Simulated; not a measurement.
System: CdTe.

The calculation's input:

```
crystal:
  lattice:
    - [4.3881094467, 0.0, 0.0]
    - [-2.1940547233, 3.8002142555, 0.0]
    - [0.0, 0.0, 10.2150387182]
  atoms:
    - { symbol: Cd, position: [0.0, 0.4086874336, 0.6666666667] }
    - { symbol: Cd, position: [0.5913125664, 0.5913125664, 0.0] }
    - { symbol: Cd, position: [0.4086874336, 0.0, 0.3333333333] }
    - { symbol: Te, position: [0.0, 0.4490855307, 0.1666666667] }
    - { symbol: Te, position: [0.5509144693, 0.5509144693, 0.5] }
    - { symbol: Te, position: [0.4490855307, 0.0, 0.8333333333] }
basis:
  ecutwfc: 420
kpoints:
  mp_grid: { grid: [12, 12, 4] }
hamiltonian:
  xc: pbe
scf:
  occupations: { method: gaussian, width: 0.1 }
output:
  forces: true
  stress: true
  eigenvalues: true
  write_density: true
  write_potential: true
  elf: true
  volumetric_format: npy
relax:
  adjacent_minimum: "off"
  f_tol: 0.01
  max_steps: 30
  cell: { stress_tol: 0.1, fix: [volume] }
```

Run with:

```sh
dft run input.yaml --threads 1 --pin off --max-ram 2560MiB --backend cpu --events-out ev --progress --plain --runs-dir out
```

Below, planes, directions and counts refer to the conventional cell (a = 4.37 Å, b = 4.37 Å, c = 10.28 Å, α = 90.00°, β = 90.00°, γ = 120.00°).

The fields are those of the relaxed geometry.

Space group P3₁21; a structure from a database of computed crystals, not necessarily the ambient phase; changed on purpose from its base cell (volume × 0.88, shape and atoms relaxed); computed pressure about 4 GPa in this cell.

All numbers below come from DFT PBE, scalar-relativistic, plane waves, PAW.

What will maps of the valence pseudo-density and electron localisation function show?

Cd–Te (2.79 Å): ρ is about 0.37 e/Å³ halfway; the ELF is about 0.50 at the midpoint.

Does the calculation give a band gap?

It is gapped, with a Kohn–Sham gap of 0.57 eV on the k-point mesh, an upper bound to the gap of this method.

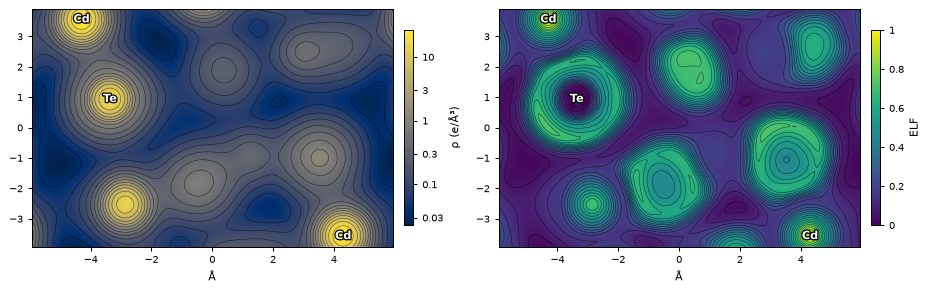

Computed valence pseudo-density and electron localisation function on the (111) plane of the conventional cell, in this order. Atoms just off the plane (Cd, 0.4 Å away and Te, 0.8 Å away) can leave unmarked features too.

The PBE fixed-volume relaxation behind this (6 atoms in its input) needed 1.7 min of wall time on one thread of AMD EPYC 9R45 (Zen 5), with a peak memory of 0.81 GiB. The host was shared, so the time is rough. The program was a development build.
